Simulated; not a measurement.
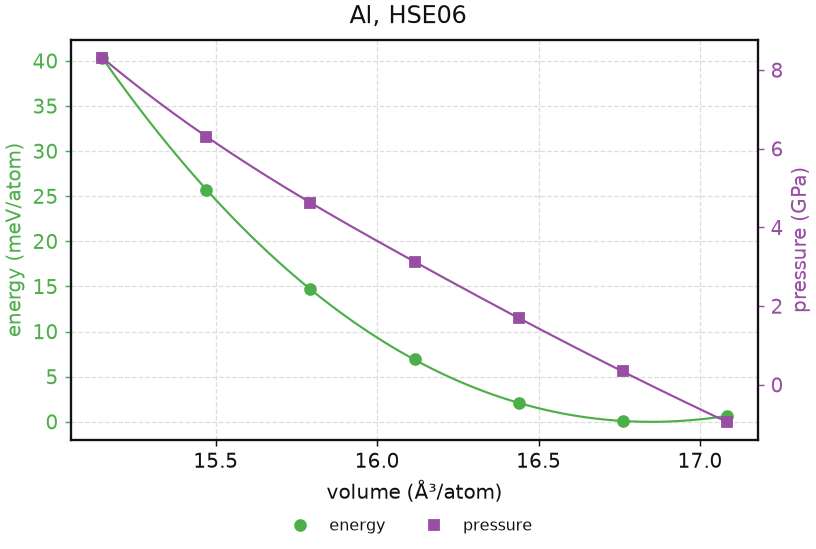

The plot gives the computed energy and pressure against volume for Al, space group Im-3m (No. 229).

Structure:
```
CELL_PARAMETERS angstrom
-1.59122 1.59122 1.59122
1.59122 -1.59122 1.59122
1.59122 1.59122 -1.59122
ATOMIC_POSITIONS crystal
Al 0.00000 0.00000 0.00000
```

Calculation: plane-wave DFT, no spin polarisation; energies at scaled volumes of the given cell, shape and fractions fixed, counted from the fit's minimum, third-order Birch-Murnaghan fit. Level: HSE06.

```json
{"setting": "k mesh", "value": "8×8×8"}
{"setting": "occupations", "value": "Fermi–Dirac"}
{"setting": "smearing width", "value": "0.05 eV"}
{"setting": "potentials", "value": "built-in PAW"}
{"setting": "wave cutoff", "value": "420 eV"}
{"setting": "density cutoff", "value": "1680 eV"}
```

### Give the fitted equation-of-state parameters.

A third-order Birch–Murnaghan fit gives V0 = 16.85 Å³/atom, B0 = 65.3 GPa and B′ = 3.1.

### Read off the course of the pressure.

It falls from 8.31 GPa at volume 15.15 Å³/atom to −0.94 GPa at 17.08 Å³/atom, and changes sign near 16.85 Å³/atom.

Caveats: coarse k mesh.

A run of the HSE06 equation of state behind this took 95 s of wall time on 2 threads of AMD EPYC 7R13 (Zen 3). The host was shared, and the program was a development build.
